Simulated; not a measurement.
# Band-structure calculation, with input and output: Cu₈SiSe₆ (part 2 of 2)

The same run, continued: Cu₈SiSe₆ (Pmn2₁, 30 atoms in the cell); DFT r2SCAN, scalar-relativistic, plane waves, PAW, no spin polarisation; cutoff 500 eV, 6×6×4 k-mesh, Gaussian smearing of 0.02 eV. The structure derives from an entry of the Crystallography Open Database.

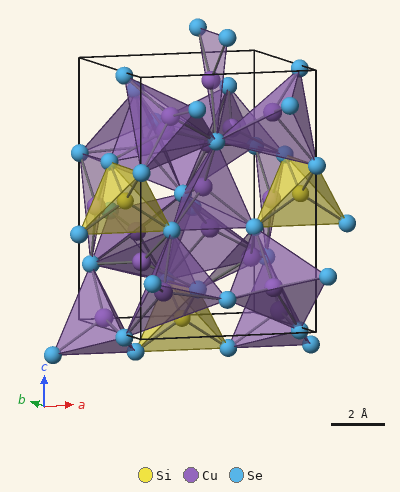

*The structure (polyhedral view of the cell of the calculation, seen slightly off an axis; polyhedra are completed across the faces of the cell). An atom can appear more than once, as a periodic image.*

Output, continued:
```
  k-point 0: bands = ["-104.1812", "-104.1812", "-104.1801", "-104.1801", "-104.1237", "-104.1237", "-104.1205", "-104.1205", "-104.0991", "-104.0991", ... 117 levels left out ..., "-3.0397", "-2.9820", "-2.5644", "-2.5336", "-2.4693", "-2.4357", "-2.3593", "-2.3268", "-2.3264", "2.3591", "3.4569", "4.7437", "4.8378", "4.9485", "5.1749", "5.1951", "5.2430", "5.6345", "5.7415", "5.9085", "5.9550", "6.1542", "6.1657", "6.3225", "6.4178", "6.5669", "6.7587", "6.7983", "6.8506",
      "6.9343", "6.9896", "7.0048", "7.0951", "7.2866", "7.3387", "7.4208", "7.4769", "7.6849", "7.8895", "7.9789", "8.0080", "8.1384", "8.2257", "8.2694", "8.2782", "8.4886", "8.6183", "8.6366", "8.6982", "8.7205", "8.7396", "8.7562", "8.8737", "8.9031", "8.9471", "8.9546", "8.9572", "8.9857", "8.9954", "9.0069", "9.0134", "9.0454", "9.0530", "9.0767", "9.1370", "9.1766", "9.2024", "9.2298", "9.2418",
      "9.2677", "9.3009", "9.3451", "9.3581", "9.3757", "9.3835", "9.3958", "9.3973", "9.4430", "9.4744", "9.4947", "9.5354", "9.5593", "9.5605", "9.5871", "9.5900", "9.5986", "9.6131", "9.6412", "9.6497", "9.6735", "9.6896", "9.6980", "9.7408", "9.7505", "9.7613", "9.7684", "9.7824", "9.8084", "9.8127", "9.8455", "9.8768", "9.8978", "9.9250", "9.9813", "9.9825", "9.9910", "10.0157", "10.0867", "10.1126",
      "10.1189", "10.2775", "10.3335", "10.4384", "10.4581", "10.5213", "10.5502", "10.7343", "10.9132", "11.1784", "11.2957", "11.4533", "11.5297", "11.5943", "11.6460", "11.6567", "12.4593", "13.1525", "13.6395", "14.0064", "14.0932", "14.2191", "14.2320", "14.3177", "14.5917", "14.7914", "14.9606", "15.3179", "15.3948", "15.4861", "15.5224", "15.6342", "15.8234", "15.9760", "16.0258", "16.0365", "16.3015", "16.9145", "16.9614", "17.0826",
      "17.1051", "17.5672", "17.5712", "17.8851", "17.9759", "18.0509", "18.0677", "18.1832", "18.3036", "18.7158", "18.7299", "18.8532", "18.9528", "19.1735", "19.3145", "19.4242", "19.5261", "19.5635", "19.5753", "19.8065", "19.8332", "19.9389", "19.9930", "20.1170", "20.1662", "20.4077", "20.5219", "20.6926", "20.7549", "20.7928", "21.0915", "21.1062", "21.2398", "21.3109", "21.5428", "21.7571", "21.8308", "22.0984", "22.5693", "22.6396",
      "22.8799", "22.8854", "22.8877", "22.9680", "23.1547", "23.5361", "23.9024", "23.9134", "24.0747", "24.2077", "24.4405"]
  k-point 1: bands = ["-104.1812", "-104.1812", "-104.1801", "-104.1801", "-104.1237", "-104.1237", "-104.1205", "-104.1205", "-104.0991", "-104.0991", ... 117 levels left out ..., "-3.0495", "-2.9214", "-2.5599", "-2.5486", "-2.5381", "-2.4185", "-2.3664", "-2.3289", "-2.3231", "2.4890", "3.2479", "4.7856", "4.8573", "4.9176", "5.0892", "5.2288", "5.2426", "5.4468", "5.6671", "5.9879", "6.2054", "6.2139", "6.2580", "6.4491", "6.4661", "6.6177", "6.7385", "6.7442", "6.7684",
      "6.7892", "7.0149", "7.0589", "7.0936", "7.3580", "7.4190", "7.4217", "7.5526", "7.6548", "7.8704", "7.8749", "7.9161", "8.1419", "8.1842", "8.2089", "8.2425", "8.5054", "8.6015", "8.6454", "8.6997", "8.7326", "8.7591", "8.7853", "8.8698", "8.9193", "8.9325", "8.9489", "8.9574", "8.9995", "9.0058", "9.0187", "9.0428", "9.0608", "9.0615", "9.0720", "9.1289", "9.1468", "9.1507", "9.1809", "9.2683",
      "9.2693", "9.3195", "9.3371", "9.3453", "9.3759", "9.3920", "9.3997", "9.4480", "9.4485", "9.4625", "9.4783", "9.5127", "9.5203", "9.5278", "9.5607", "9.5793", "9.5952", "9.6206", "9.6255", "9.6542", "9.6953", "9.6966", "9.6966", "9.7072", "9.7237", "9.7518", "9.7617", "9.7861", "9.8202", "9.8212", "9.8415", "9.8697", "9.9273", "9.9461", "9.9534", "9.9870", "10.0263", "10.0585", "10.0666", "10.1152",
      "10.1600", "10.1601", "10.2445", "10.3629", "10.5637", "10.6304", "10.6641", "10.7307", "11.0072", "11.1926", "11.2176", "11.2817", "11.3518", "11.4946", "11.6092", "11.6268", "12.7733", "13.3462", "13.5475", "13.8850", "14.2462", "14.4488", "14.4595", "14.5127", "14.6355", "14.8419", "15.0183", "15.2319", "15.2582", "15.3104", "15.6300", "15.6959", "15.7911", "16.0447", "16.1002", "16.1831", "16.3675", "16.8256", "16.8990", "16.9768",
      "17.0101", "17.3672", "17.4712", "17.5395", "17.6476", "17.8099", "17.8631", "18.0950", "18.1361", "18.4728", "18.4754", "18.6506", "18.8818", "19.0064", "19.0564", "19.0912", "19.3362", "19.5693", "19.6042", "19.7478", "20.2366", "20.2623", "20.2664", "20.5229", "20.5535", "20.5914", "20.6750", "20.8077", "20.9670", "20.9924", "21.2987", "21.3832", "21.5467", "21.9882", "22.0048", "22.1249", "22.2347", "22.4139", "22.4859", "22.6230",
      "22.6296", "22.7494", "23.2034", "23.3048", "23.4779", "23.5237", "23.5384", "23.7654", "23.8925", "23.9479", "24.0854"]
  k-point 2: bands = ["-104.1812", "-104.1812", "-104.1801", "-104.1801", "-104.1237", "-104.1237", "-104.1205", "-104.1205", "-104.0991", "-104.0991", ... 117 levels left out ..., "-3.0797", "-2.7345", "-2.7345", "-2.5490", "-2.5490", "-2.3835", "-2.3835", "-2.3307", "-2.3307", "2.8333", "2.8333", "4.8810", "4.8810", "4.9103", "4.9103", "5.2526", "5.2526", "5.4720", "5.4720", "6.2394", "6.2394", "6.3329", "6.3329", "6.4738", "6.4738", "6.5128", "6.5128", "6.8590", "6.8590",
      "6.9444", "6.9444", "7.1371", "7.1371", "7.4380", "7.4380", "7.4458", "7.4458", "7.7507", "7.7507", "7.7684", "7.7684", "8.1746", "8.1746", "8.1758", "8.1758", "8.5547", "8.5547", "8.6845", "8.6845", "8.7540", "8.7540", "8.8349", "8.8349", "8.9436", "8.9436", "8.9630", "8.9630", "8.9963", "8.9963", "9.0088", "9.0088", "9.0890", "9.0890", "9.0960", "9.0960", "9.1151", "9.1151", "9.2341", "9.2341",
      "9.3012", "9.3012", "9.3427", "9.3427", "9.3826", "9.3826", "9.4090", "9.4090", "9.4498", "9.4498", "9.4829", "9.4829", "9.4956", "9.4956", "9.5736", "9.5736", "9.6057", "9.6057", "9.6345", "9.6345", "9.6853", "9.6853", "9.7075", "9.7075", "9.7314", "9.7314", "9.7613", "9.7613", "9.8315", "9.8315", "9.8438", "9.8438", "9.9344", "9.9344", "9.9975", "9.9975", "10.0449", "10.0449", "10.1071", "10.1071",
      "10.1522", "10.1522", "10.2405", "10.2405", "10.7169", "10.7169", "10.7458", "10.7458", "11.0358", "11.0358", "11.1338", "11.1338", "11.4065", "11.4065", "11.5534", "11.5534", "13.2853", "13.2853", "13.6999", "13.6999", "14.3879", "14.3879", "14.5789", "14.5789", "14.7754", "14.7754", "15.3462", "15.3462", "15.3784", "15.3784", "15.5334", "15.5334", "15.9840", "15.9840", "16.1412", "16.1412", "16.7240", "16.7240", "16.8411", "16.8411",
      "16.8852", "16.8852", "17.2855", "17.2855", "17.5092", "17.5092", "17.9113", "17.9113", "17.9807", "17.9807", "18.2174", "18.2174", "18.8709", "18.8709", "18.9952", "18.9952", "19.5419", "19.5419", "19.9181", "19.9181", "20.2617", "20.2617", "20.5013", "20.5013", "21.0007", "21.0007", "21.1805", "21.1805", "21.2096", "21.2096", "21.5220", "21.5220", "21.8794", "21.8794", "22.3827", "22.3827", "22.3891", "22.3891", "22.5583", "22.5583",
      "22.8622", "22.8622", "23.0349", "23.0349", "23.4749", "23.4749", "23.7905", "23.7905", "23.9633", "23.9633", "24.0792"]
  k-point 47: bands = ["-104.1812", "-104.1812", "-104.1801", "-104.1801", "-104.1237", "-104.1237", "-104.1205", "-104.1205", "-104.0991", "-104.0991", ... 117 levels left out ..., "-3.1952", "-3.0906", "-3.0906", "-2.5857", "-2.5857", "-2.4474", "-2.4474", "-2.2863", "-2.2863", "3.4770", "3.4770", "4.9795", "4.9795", "5.0929", "5.0929", "5.3379", "5.3379", "5.5786", "5.5786", "5.6408", "5.6408", "6.3392", "6.3392", "6.4998", "6.4998", "6.5671", "6.5671", "6.8517", "6.8517",
      "6.9871", "6.9871", "7.2249", "7.2249", "7.3020", "7.3020", "7.4422", "7.4422", "7.5854", "7.5854", "7.7013", "7.7013", "7.7878", "7.7878", "7.8398", "7.8398", "8.6007", "8.6007", "8.6732", "8.6732", "8.8095", "8.8095", "8.8852", "8.8852", "8.9010", "8.9010", "8.9453", "8.9453", "8.9895", "8.9895", "9.0582", "9.0582", "9.0814", "9.0814", "9.1581", "9.1581", "9.1879", "9.1879", "9.2405", "9.2405",
      "9.2931", "9.2931", "9.3457", "9.3457", "9.4034", "9.4034", "9.4291", "9.4291", "9.4734", "9.4734", "9.5224", "9.5224", "9.5473", "9.5473", "9.5674", "9.5674", "9.6114", "9.6114", "9.6768", "9.6768", "9.6902", "9.6902", "9.7010", "9.7010", "9.7292", "9.7292", "9.7740", "9.7740", "9.8022", "9.8022", "9.8755", "9.8755", "9.9074", "9.9074", "9.9455", "9.9455", "10.0610", "10.0610", "10.2181", "10.2181",
      "10.3401", "10.3401", "10.4360", "10.4360", "10.5778", "10.5778", "10.5827", "10.5827", "10.7060", "10.7060", "11.0633", "11.0633", "11.1718", "11.1718", "11.3938", "11.3938", "13.7210", "13.7210", "13.8164", "13.8164", "14.0381", "14.0381", "14.3205", "14.3205", "14.8986", "14.8986", "15.2363", "15.2363", "15.6268", "15.6268", "15.8313", "15.8313", "15.9059", "15.9059", "15.9806", "15.9806", "16.1620", "16.1620", "17.0776", "17.0776",
      "17.1576", "17.1576", "17.4222", "17.4222", "17.4998", "17.4998", "17.8651", "17.8651", "18.0222", "18.0222", "18.8228", "18.8228", "18.9822", "18.9822", "19.3609", "19.3609", "19.4488", "19.4488", "19.8913", "19.8913", "20.5696", "20.5696", "20.5987", "20.5987", "20.7689", "20.7689", "21.1289", "21.1289", "21.4606", "21.4606", "21.9470", "21.9470", "22.1371", "22.1371", "22.3038", "22.3038", "22.4886", "22.4886", "22.7099", "22.7099",
      "22.8868", "22.8868", "23.1475", "23.1475", "23.3506", "23.3506", "23.7660", "23.7660", "23.9352", "23.9352", "23.9769"]
--- Löwdin populations: 30 sites ---
  site symbol       q [e]
     0     Si      3.4413
     1     Si      3.4413
     2     Cu     18.4791
     3     Cu     18.4791
     4     Cu     18.4791
     5     Cu     18.4791
     6     Cu     18.4760
     7     Cu     18.4760
     8     Cu     18.4760
     9     Cu     18.4760
    10     Cu     18.5170
    11     Cu     18.5170
    12     Cu     18.5139
    13     Cu     18.5139
    14     Cu     18.5139
    15     Cu     18.5139
    16     Cu     18.4619
    17     Cu     18.4619
    18     Se     16.4997
    19     Se     16.4997
    20     Se     16.5797
    21     Se     16.5797
    22     Se     16.4927
    23     Se     16.4927
    24     Se     16.4927
    25     Se     16.4927
    26     Se     16.5641
    27     Se     16.5641
    28     Se     16.6891
    29     Se     16.6891
  spilling = 0.005253 (of n_electrons = 504.000000)
```

File populations.tsv:
```
# site	symbol	l	j	q
# orbitals = lowdin
# n_electrons = 504.000000
# spilling = 0.005253
0	Si	0_3S	-	1.132256
0	Si	1_3P	-	2.309003
1	Si	0_3S	-	1.132256
1	Si	1_3P	-	2.309003
2	Cu	0_3S	-	1.997159
2	Cu	0_4S	-	0.647766
2	Cu	1_3P	-	5.999050
2	Cu	2_3D	-	9.835140
3	Cu	0_3S	-	1.997159
3	Cu	0_4S	-	0.647766
3	Cu	1_3P	-	5.999050
3	Cu	2_3D	-	9.835140
4	Cu	0_3S	-	1.997159
4	Cu	0_4S	-	0.647766
4	Cu	1_3P	-	5.999050
4	Cu	2_3D	-	9.835140
5	Cu	0_3S	-	1.997159
5	Cu	0_4S	-	0.647766
5	Cu	1_3P	-	5.999050
5	Cu	2_3D	-	9.835140
6	Cu	0_3S	-	1.997376
6	Cu	0_4S	-	0.637407
6	Cu	1_3P	-	5.999121
6	Cu	2_3D	-	9.842103
7	Cu	0_3S	-	1.997376
7	Cu	0_4S	-	0.637407
7	Cu	1_3P	-	5.999121
7	Cu	2_3D	-	9.842103
8	Cu	0_3S	-	1.997376
8	Cu	0_4S	-	0.637407
8	Cu	1_3P	-	5.999121
8	Cu	2_3D	-	9.842103
9	Cu	0_3S	-	1.997376
9	Cu	0_4S	-	0.637407
9	Cu	1_3P	-	5.999121
9	Cu	2_3D	-	9.842103
10	Cu	0_3S	-	1.997393
10	Cu	0_4S	-	0.689761
10	Cu	1_3P	-	5.999232
10	Cu	2_3D	-	9.830626
11	Cu	0_3S	-	1.997393
11	Cu	0_4S	-	0.689761
11	Cu	1_3P	-	5.999232
11	Cu	2_3D	-	9.830626
12	Cu	0_3S	-	1.997168
12	Cu	0_4S	-	0.685426
12	Cu	1_3P	-	5.999086
12	Cu	2_3D	-	9.832256
13	Cu	0_3S	-	1.997168
13	Cu	0_4S	-	0.685426
13	Cu	1_3P	-	5.999086
13	Cu	2_3D	-	9.832256
14	Cu	0_3S	-	1.997168
14	Cu	0_4S	-	0.685426
14	Cu	1_3P	-	5.999086
14	Cu	2_3D	-	9.832256
15	Cu	0_3S	-	1.997168
15	Cu	0_4S	-	0.685426
15	Cu	1_3P	-	5.999086
15	Cu	2_3D	-	9.832256
16	Cu	0_3S	-	1.997155
16	Cu	0_4S	-	0.642546
16	Cu	1_3P	-	5.998931
16	Cu	2_3D	-	9.823266
17	Cu	0_3S	-	1.997155
17	Cu	0_4S	-	0.642546
17	Cu	1_3P	-	5.998931
17	Cu	2_3D	-	9.823266
18	Se	0_4S	-	1.795521
18	Se	1_4P	-	4.704345
18	Se	2_3D	-	9.999794
19	Se	0_4S	-	1.795521
19	Se	1_4P	-	4.704345
19	Se	2_3D	-	9.999794
20	Se	0_4S	-	1.811866
20	Se	1_4P	-	4.768025
20	Se	2_3D	-	9.999846
21	Se	0_4S	-	1.811866
21	Se	1_4P	-	4.768025
21	Se	2_3D	-	9.999846
22	Se	0_4S	-	1.783710
22	Se	1_4P	-	4.709152
22	Se	2_3D	-	9.999802
23	Se	0_4S	-	1.783710
23	Se	1_4P	-	4.709152
23	Se	2_3D	-	9.999802
24	Se	0_4S	-	1.783710
24	Se	1_4P	-	4.709152
24	Se	2_3D	-	9.999802
25	Se	0_4S	-	1.783710
25	Se	1_4P	-	4.709152
25	Se	2_3D	-	9.999802
26	Se	0_4S	-	1.788550
26	Se	1_4P	-	4.775774
26	Se	2_3D	-	9.999794
27	Se	0_4S	-	1.788550
27	Se	1_4P	-	4.775774
27	Se	2_3D	-	9.999794
28	Se	0_4S	-	1.790102
28	Se	1_4P	-	4.899165
28	Se	2_3D	-	9.999839
29	Se	0_4S	-	1.790102
29	Se	1_4P	-	4.899165
29	Se	2_3D	-	9.999839
```

Key numbers:

```json
{"quantity": "outcome", "value": "converged"}
{"quantity": "space group (tolerance 0.01 Å)", "value": "Pmn2₁ (31)"}
{"quantity": "electrons treated", "value": "504"}
{"quantity": "free energy", "value": "−173120.7074 eV"}
{"quantity": "Fermi energy", "value": "12.065 eV"}
{"quantity": "gap on the k-point mesh", "value": "0.79 eV"}
{"quantity": "gap on the band path", "value": "0.78 eV"}
{"quantity": "pressure", "value": "2.53 GPa"}
{"quantity": "largest force (length of the vector)", "value": "0.335 eV/Å"}
{"quantity": "hardware", "value": "8 threads of Intel Xeon (Granite Rapids), 64 GiB of memory available, shared host"}
{"quantity": "wall time", "value": "12 min (CPU time 1.6 h)"}
{"quantity": "peak memory", "value": "20 GiB"}
```
